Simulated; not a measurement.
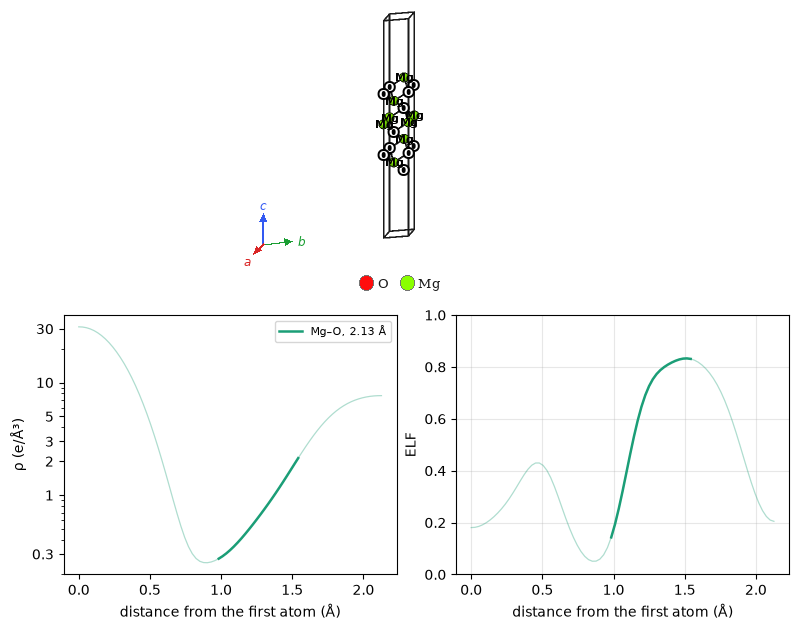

*MgO (slab). Valence pseudo-density and electron localisation function along straight lines between neighbouring atoms. Thin, pale parts lie inside the atomic spheres. The structure is drawn too.*

Not relaxed (largest force component 1.4 eV/Å).

Theory: DFT PBE, scalar-relativistic, plane waves, PAW.

Core electrons are frozen (PAW), and the valence fields are smoothed inside the atomic spheres.

What can be read from the curves?

Answer. Mg–O (2.13 Å): ρ at the midpoint is about 0.32 e/Å³; the ELF peaks at about 0.85 in the valence shell of O, 0.6 Å from its nucleus, and is about 0.30 at the midpoint.

The PBE single point behind this took 43 s (wall time) on one thread of Intel Xeon at 2.5 GHz (Skylake/Cascade Lake). Shared host; development build.
